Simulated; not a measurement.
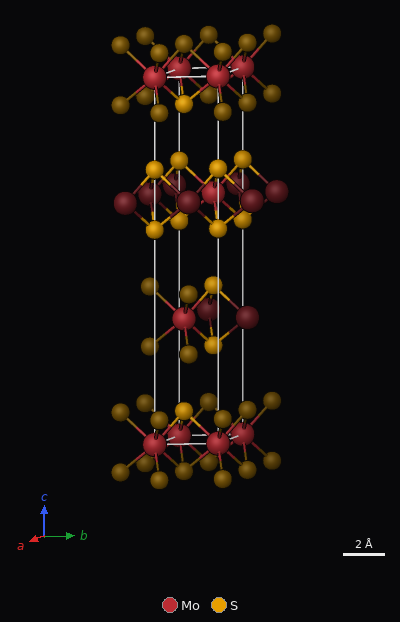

**Figure 1.** The structure (ball-and-stick view of the cell 3 times as large as that of the calculation, set on its symmetry axes, seen slightly off an axis; neighbours outside the cell are drawn fainter). Near neighbours in the crystal (not all of them lie inside the picture): Mo has 6 S at 2.38 Å; S has 3 Mo at 2.38 Å.

Field-gradient calculation, with input and output: MoS₂

- system: MoS₂ (R3m, 3 atoms in the cell)
- method: DFT, PBEsol, PAW with the program's default frozen-core files, scalar-relativistic, no spin polarisation

The structure derives from an entry of the Crystallography Open Database. Its volume is 1.02 times that of the source entry. It belongs to a series of runs on one base structure; here: volume scaled by 1.02, PAW files. Figures and captions count atoms from 1; the log counts them from 0 in places.

### The program's output
```
basis.fft_grid_basis auto: the FFT boxes are laid along the combinations [[1, -1, 0], [0, 1, 0], [0, -1, 1]] of the cell's own vectors, 3.184, 6.432 and 3.184 Å long. The dense box has 24×45×24 points. Along the cell's own vectors, as sized, it would have 45×45×45, 3.52 times as many. Of the 6 symmetry operations that the crystal satisfies within crystal.symmetry.tolerance (time reversal apart; of a slab, those that keep its plane) the dense box along the cell's own vectors carries 6, and the one as laid loses 4 of those. basis.fft_grid_basis: typed keeps the cell's own vectors: state it where this run's energies or levels are differenced outside the engine with another run's, or held beside a run that keeps those vectors. Those combinations have planes normal to reciprocal vector 3, as the cell's own vectors have. Each planar average written beside output.write_density, output.write_potential has a row for each plane of the box: 24. The volumetric files lie along those combinations, not along the cell's own vectors: a cube or XSF file states them, and fields.json those of NumPy files.
Mo: output.efg is read without spin–orbit coupling, which moves field gradients at and beside such atoms by some per cent and up to a factor of two; PAW files take it under magnetization.noncollinear and magnetization.spin_orbit
Engine: dft, x86_64-unknown-linux-gnu
Pseudopotentials: kind: paw
Pseudopotential: Mo, paw, valence charge 14, recommended cutoff 420 eV (normal), Mo.paw
Pseudopotential: S, paw, valence charge 6, recommended cutoff 420 eV (normal), S.paw
Functional definition: PBEsol
  exchange = pbesol_x
  correlation = pbesol_c
Crystal: 3 atoms, lattice volume = 54.115 Å³
Basis set: ecut = 420 eV, 1071 PW (Γ), FFT grids on a1−a2, a2, −a2+a3, exchange–correlation on 48×90×48 points (8 copies of the dense FFT grid, shifted against one another)
Bands: 17, of which v1, the nominal top of the filled ones, is band 13 counted from 1 (12 counted from 0)
Symmetry: 6 space group operations
Space group: R3m (ITA 160), of the structure as read, at distance tolerance 3.8e-5 Å
k-points: 231 of 2197 (time reversal used)
Non-local potential: Mo, projectors of the file, l = 0: 3, l = 1: 2, l = 2: 2, l = 3: 1
Non-local potential: S, projectors of the file, l = 0: 2, l = 1: 2, l = 2: 2
PAW form: soft (Blöchl's): semilocal exchange-correlation on the pseudo side does not see the compensation charge
PAW frozen core: Mo, regenerated for the run's functional, and the local potential with it (the file was generated under x = pbe(κ = 0.804, μ = 0.2195149727645171), c = pbe(β = 0.06672455060314922))
PAW frozen core: S, regenerated for the run's functional, and the local potential with it (the file was generated under x = pbe(κ = 0.804, μ = 0.2195149727645171), c = pbe(β = 0.06672455060314922))
PAW one-centre angular grid: Mo, 590 points (default); XC on 64 Gauss nodes
PAW one-centre angular grid: S, 110 points (default); XC on 64 Gauss nodes
Initial density: superposition of atomic densities (neutral atoms: chi_scale 0, normalization atom), corrected by the library's trained network
Initial wavefunctions: pseudopotential atomic-orbital guess
Functional: x = pbesol(κ = 0.804, μ = 0.12345679012345678), c = pbesol(β = 0.046)
SCF iter   1: F=—  HF=-6670.129947 eV  |F-HF|=—  |Δ(HF+E_count)|=         —  Δρ=6.71e-3  dr2=1.76e-2  ethr=1.77e-3  ⟨swp⟩=5.9  Hψ=21796  notcnv=0
preconditioner: auto → none  [insulator: Δε(μ)=0.705 eV  Ē_g=8.236 eV  σ=0.050 eV  W_gap=1.00  n_scr=16 (ndim 8)  ℏωp=21.4 eV  f_vac=0.022  D(μ)=0.00/eV (n_scr^D=0)  ε∞_Penn≈7.8]
SCF iter   2: F=—  HF=-6670.135196 eV  |F-HF|=—  |Δ(HF+E_count)|=   5.25e-3  Δρ=5.36e-3  dr2=3.30e-2  ethr=6.76e-5  ⟨swp⟩=2.2  Hψ=8304  notcnv=0
SCF iter   3: F=—  HF=-6670.132622 eV  |F-HF|=—  |Δ(HF+E_count)|=   2.57e-3  Δρ=3.33e-3  dr2=1.13e-2  ethr=6.76e-5  ⟨swp⟩=2.0  Hψ=6430  notcnv=0
SCF iter   4: F=—  HF=-6670.131886 eV  |F-HF|=—  |Δ(HF+E_count)|=   7.36e-4  Δρ=1.45e-3  dr2=1.36e-3  ethr=4.35e-5  ⟨swp⟩=1.0  Hψ=3927  notcnv=0
SCF iter   5: F=—  HF=-6670.131938 eV  |F-HF|=—  |Δ(HF+E_count)|=   5.16e-5  Δρ=4.06e-4  dr2=1.29e-4  ethr=5.25e-6  ⟨swp⟩=2.1  Hψ=4422  notcnv=0
SCF iter   6: F=—  HF=-6670.131942 eV  |F-HF|=—  |Δ(HF+E_count)|=   3.71e-6  Δρ=1.10e-4  dr2=6.10e-6  ethr=4.96e-7  ⟨swp⟩=2.0  Hψ=5373  notcnv=0
SCF iter   7: F=—  HF=-6670.131961 eV  |F-HF|=—  |Δ(HF+E_count)|=   1.97e-5  Δρ=3.08e-5  dr2=2.60e-7  ethr=2.34e-8  ⟨swp⟩=2.3  Hψ=5573  notcnv=0
SCF iter   8: F=-6670.131962 eV  HF=-6670.131962 eV  |F-HF|=1.04e-8  |Δ(HF+E_count)|=   2.55e-7  Δρ=5.07e-6  dr2=5.90e-9  ethr=3.85e-10  ⟨swp⟩=10.0  Hψ=29425  notcnv=0
SCF 1 converged in 8 iterations: F = -6670.131962 eV  dr2 = 5.90e-9
  greatest PAW one-centre occupation: 0.999 electrons in one spin orbital (limit 2), on the Mo atom at site 0 (counted from 0), in its partial waves of l = 0
SCF converged after 8 iterations
Free energy (F): -6670.131962 eV
Harris-Foulkes:  -6670.131962 eV  (|F-HF|=1.04e-8)
Internal energy: -6670.131954 eV  (E = F + TS)
E sigma→0 (E₀):  -6670.131958 eV
Entropy (-TS):   -0.000008 eV (-0.003 meV/atom)
Fermi energy:    11.117468 eV
--- Per-component energies (eV) ---
  E_band       = -163.814559
  E_kinetic    = 657.226290
  E_local      = -2042.684777  (includes V_loc(G=0)·N_el)
  E_nonlocal   = 201.535491
  E_hartree    = 789.931388
  E_xc         = -375.943128
  E_vxc        = -404.922919  (∫ρ·V_xc dr)
  E_paw        = -4311.993836  (= ΣΔE_a)
  E_vpaw       = -154.832040  (= ΣTr[D̂ρ^β])
  E_aug_tail   = 0.000031  (compensation charges beyond the density's cutoff)
  E_ewald      = -1588.536610
  E_core_change = 0.333198  (= ΣΔE_core)
  E_smearing   = -0.000008  (= −TS)
  E_closure    = 0.000000  (closes the sum)
  Σ components = -6670.131962   (vs F -6670.131962, Δ=0.00e0)
--- Forces (eV/Å), atoms counted from 1 ---
  atom   1  Mo     0.00000000    -0.00000000    -0.00314350
  atom   2  S      0.00000000     0.00000000     0.65136265
  atom   3  S      0.00000000    -0.00000000    -0.64820129
  max |Σ_I F_I| component: 1.79e-5 eV/Å
--- Stress (GPa, compression-positive) ---
       -1.375566       0.000000      -0.000000
        0.000000      -1.375566       0.000000
       -0.000000       0.000000       5.842744
  P = ⅓ Tr σ = 1.0305 GPa (10.305 kbar)
--- PAW observables at the nuclei: V_zz in 10²¹ V/m², potentials from the cell's mean, atoms counted from 1 ---
  atom   1  Mo V_zz =    -8.848236   η = 0.0000   by run symmetry: allowed
            electrostatic potential = -6350.959668 V   contact ρ = 594306.033192 e/Å³
  atom   2  S  V_zz =    -6.254019   η = 0.0000   by run symmetry: allowed
            electrostatic potential = -1636.341872 V   contact ρ = 19703.880568 e/Å³
  atom   3  S  V_zz =    -6.123668   η = 0.0000   by run symmetry: allowed
            electrostatic potential = -1636.337955 V   contact ρ = 19703.918287 e/Å³
--- Band table (eV; the first three rows and the last of 231) ---
  k-point 0: bands = ["-50.7753", "-24.9635", "-24.7599", "-24.7599", "-4.3938", "-2.5984", "3.7111", "7.0547", "7.0547", "8.2325", "8.2325", "9.5361", "9.6929", "12.7021", "12.7021", "13.2011", "13.2011"]
  k-point 1: bands = ["-50.7731", "-24.9590", "-24.7828", "-24.7650", "-4.3025", "-2.5736", "3.8147", "6.8661", "7.1507", "7.9297", "8.0897", "9.5675", "9.7749", "12.6311", "12.8628", "12.8965", "13.1003"]
  k-point 2: bands = ["-50.7669", "-24.9464", "-24.8459", "-24.7793", "-4.0410", "-2.5022", "4.0877", "6.4203", "7.3206", "7.4237", "7.7428", "9.4946", "9.7277", "12.3319", "12.7104", "12.8385", "13.2589"]
  k-point 230: bands = ["-50.7731", "-24.9591", "-24.7828", "-24.7650", "-4.0982", "-2.9309", "4.7144", "6.8526", "7.1189", "7.1372", "8.1148", "8.4330", "10.6482", "12.6500", "12.9259", "13.0038", "13.0073"]
```

### File v_z.tsv
```
# z_ang	v_es[eV]	v_tot[eV]
# format = dft-planar-average/11
# xc	pbesol
# density_cutoff_ev	1680
# datasets	Mo=:simpson_from_first_knot:soft:shift=-753884	S=:simpson_from_first_knot:soft:shift=-322627
# lattice	1.591974174	0.919126718	6.163883036
# lattice	-1.591974174	0.919126718	6.163883036
# lattice	0.000000000	-1.838253436	6.163883036
# sites	3
# site	42	0.000000000	0.000000000	0.000000000
# site	16	0.000000000	0.000000000	13.839150193
# site	16	0.000000000	0.000000000	10.815765563
0.000000	2.296015e0	-9.006735e0
0.268006	3.332303e0	-7.564730e0
0.536013	4.452948e0	-6.028244e0
0.804019	5.639374e0	-4.448798e0
1.072026	6.877337e0	-2.868046e0
1.340032	8.076184e0	-1.399870e0
1.608039	9.086485e0	-2.251924e-1
1.876045	9.702336e0	4.188684e-1
2.144052	9.779527e0	3.810685e-1
2.412058	9.355586e0	-2.820071e-1
2.680065	8.604302e0	-1.367465e0
2.948071	7.658211e0	-2.714842e0
3.216078	6.568865e0	-4.230186e0
3.484084	5.412176e0	-5.781150e0
3.752091	4.321786e0	-7.211290e0
4.020097	3.383218e0	-8.448252e0
4.288104	2.570021e0	-9.517908e0
4.556110	1.846117e0	-1.043997e1
4.824117	1.251707e0	-1.116601e1
5.092123	8.523250e-1	-1.161814e1
5.360130	6.571390e-1	-1.175886e1
5.628136	6.557168e-1	-1.158802e1
5.896143	8.924529e-1	-1.109207e1
6.164149	1.442642e0	-1.022641e1
```

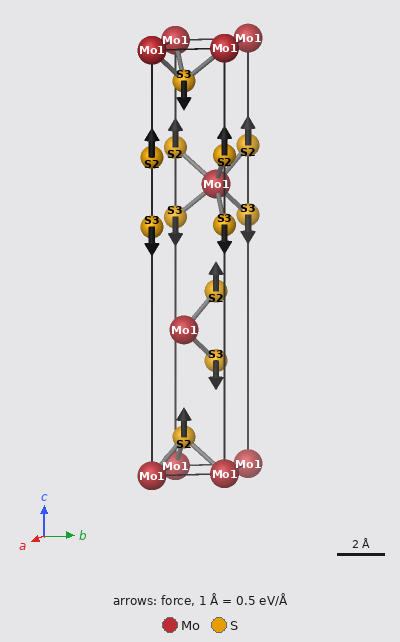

**Figure 2.** Forces on the atoms as black arrows (ball-and-stick view of the cell 3 times as large as that of the calculation, set on its symmetry axes, seen slightly off an axis; atoms are numbered from 1 in the order of the input); the smallest are left out. The largest act on S2, S3 (0.65 eV/Å). The geometry is not a stationary point of this energy.

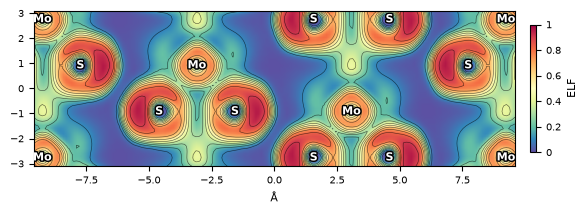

**Figure 3.** ELF on the (110) plane of the conventional cell. Atoms in the plane: Mo and S. Mo–S (2.38 Å): the ELF is about 0.45 at the midpoint. The strong features right at Mo lie inside the PAW spheres (semicore, d or f shells) and say nothing about bonding. The fields are those of the smooth PAW valence density.

This output came from the following input.

### The input
```yaml
crystal:
  lattice:
    - [1.5919741743, 0.9191267181, 6.1638830361]
    - [-1.5919741743, 0.9191267181, 6.1638830361]
    - [0.0, -1.8382534361, 6.1638830361]
  atoms:
    - { symbol: Mo, position: [0.0, 0.0, 0.0] }
    - { symbol: S, position: [0.7484, 0.7484, 0.7484] }
    - { symbol: S, position: [0.5849, 0.5849, 0.5849] }
kpoints:
  mp_grid: { grid: [13, 13, 13] }
scf:
  occupations: { method: fermi_dirac, width: 0.05 }
hamiltonian:
  xc: pbesol
  pseudopotentials: { kind: paw }
output:
  forces: true
  stress: true
  eigenvalues: true
  efg: { contact_densities: true }
  write_density: true
  write_potential: true
  elf: true
  volumetric_format: npy
```

Launch command:
```bash
dft run input.yaml --threads 1 --pin off --max-ram 6144MiB --backend cpu --events-out ev --progress --plain --runs-dir out
```

### Results in brief

- outcome: converged
- space group (tolerance 0.01 Å): R3m (160)
- electrons treated: 26
- free energy: −6670.1320 eV
- Fermi energy: 11.117 eV
- pressure: 1.03 GPa
- field gradient V_zz (10²¹ V/m²): Mo −8.85, S −6.25, S −6.12
- largest force (length of the vector): 0.651 eV/Å
- hardware: 1 thread of Intel Xeon (Sapphire Rapids), 64 GiB of memory available, shared host
- wall time: 19 s
- peak memory: 0.59 GiB

### Remarks

The program warns: the field gradients leave out spin–orbit coupling.
